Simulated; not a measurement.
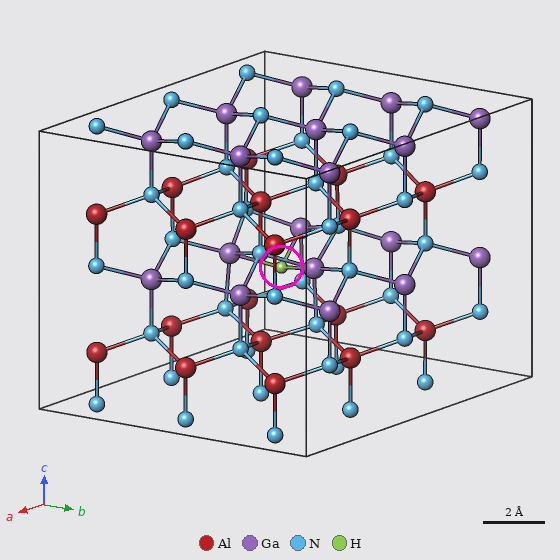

Ball-and-stick representation of a periodic structure, projected from a general direction. One supercell is framed, with atoms on its boundary repeated. The host is AlGaN₂, in a cell of 72 sites, and the cell carries a charge of -1. A ring marks the defect's site.

Q: What kind of defect was put in?

A: An interstitial hydrogen atom. It is bonded to three Ga in a trigonal pyramidal arrangement at about 1.8 Å.

The atoms were relaxed in the host's cell with DFT PBE, scalar-relativistic, plane waves, PAW.

The PBE relaxation behind this took 22 s (wall time) on 4 threads of Intel Xeon Platinum 8581C (Emerald Rapids). Shared machine; development build.
